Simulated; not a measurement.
System: F on a slab of content Ta.

Starting cell:
```xyz
6
Lattice="2.9526 0.0000 0.0000 0.0000 4.1756 0.0000 0.0000 0.0000 24.3815" Properties=species:S:1:pos:R:3 pbc="T T T"
Ta    1.4763    2.0878    8.5001
Ta    0.0000    0.0000    9.9764
Ta    1.4763    2.0878   11.4527
Ta    0.0000    0.0000   12.9134
Ta    1.4763    2.0878   14.4941
Ta    0.0000    0.0000   15.7144
```

One of the inputs:
```
crystal:
  lattice:
    - [2.9525883348, 0.0, 0.0]
    - [0.0, 4.1755904672, 0.0]
    - [0.0, 0.0, 26.381470837]
  atoms:
    - { symbol: Ta, position: [0.5, 0.5, 0.3221958341] }
    - { symbol: Ta, position: [0.0, 0.0, 0.3781553435] }
    - { symbol: Ta, position: [0.5, 0.5, 0.434114853] }
    - { symbol: Ta, position: [0.0, 0.0, 0.4894831956] }
    - { symbol: Ta, position: [0.5, 0.5, 0.549407245] }
    - { symbol: Ta, position: [0.0, 0.0, 0.595658396] }
    - { symbol: F, position: [0.0, 0.5, 0.629773249] }
basis:
  ecutwfc: 420
kpoints:
  mp_grid: { grid: [10, 7, 1] }
hamiltonian:
  xc: pbesol
scf:
  occupations: { method: gaussian, width: 0.1 }
output:
  forces: true
  eigenvalues: true
  write_density: true
  write_potential: true
  elf: true
  volumetric_format: npy
relax:
  adjacent_minimum: "off"
  f_tol: 0.03
  max_steps: 70
  constraints: [{ sites: [0, 1, 2] }]
efield:
  axis: 3
  dipole_correction: true
  ramp_width: 0.04
```

Run as:
```bash
dft run input.yaml --threads 2 --pin off --max-ram 5120MiB --backend cpu --events-out ev --progress --plain --runs-dir out
```

How it was computed, with an electronic-structure code: adsorption at several starting sites on a slab cut from the named crystal, one adsorbate a surface cell, the lower planes held, the adsorption energy counts from the clean slab and the free, spin-polarised adsorbate, negative where bound, plane waves with PAW datasets, Γ-centred k mesh. Level: PBEsol, no spin polarisation.

```json
{"setting": "crystal formula", "value": "Ta"}
{"setting": "crystal space group number", "value": "225"}
{"setting": "Miller index h", "value": "1"}
{"setting": "Miller index k", "value": "1"}
{"setting": "Miller index l", "value": "0"}
{"setting": "top plane", "value": "Ta"}
{"setting": "bottom plane", "value": "Ta"}
{"setting": "planes", "value": "6"}
{"setting": "surface cell", "value": "(1, 1)"}
{"setting": "slab thickness as cut", "value": "7.38 Å"}
{"setting": "vacuum", "value": "17 Å"}
{"setting": "surface area", "value": "12.33 Å²"}
{"setting": "wave cutoff", "value": "420 eV"}
{"setting": "k mesh", "value": "10×7×1"}
{"setting": "occupations", "value": "Gaussian"}
{"setting": "smearing width", "value": "0.1 eV"}
{"setting": "boundary", "value": "dipole corrected"}
{"setting": "adsorbate", "value": "F"}
```

Sites are named by a rule of distances and placed in fractions of the cell vectors a and b; the slab's top layers relax too; key: 1 = top site at (0.00, 0.00); 2 = bridge site at (0.00, 0.50); 3 = hollow over site at (0.50, 0.50).

Describe the result: the adsorption energy of each starting site.

Among these starts the lowest is no. 1, at −6.037 eV; the next, no. 2, is 1.014 eV higher. In rising order: no. 1 (−6.037), no. 2 (−5.023), no. 3 (−4.709), in eV. The height over highest slab atom, in Å, is 1.853 for no. 1, 0.502 for no. 2 and 1.033 for no. 3. The dipole change, in e Å, is −0.184 for no. 1, 0.035 for no. 2 and −0.038 for no. 3.

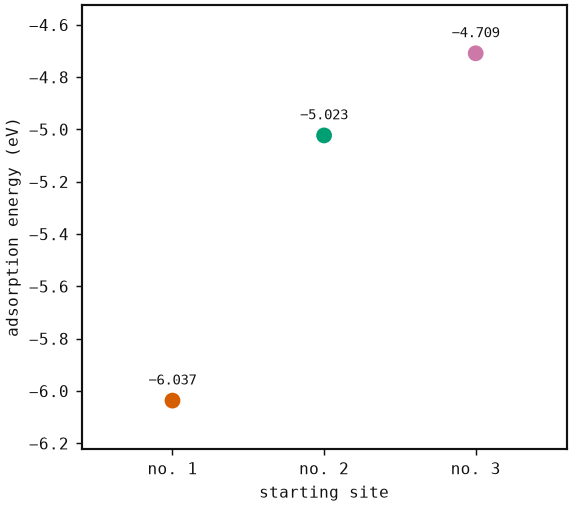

Limits of the calculation: no spin polarisation, a magnetic state may lie lower; xc potential rough in thin density.

Cost: 3 of the runs behind this (PBEsol relaxation; inputs of 7 atoms) took 48 s to 1.7 min of wall time each, on 2 threads of AMD EPYC 7R43 (Zen 3). The hosts were shared with other jobs. The program was a development build.
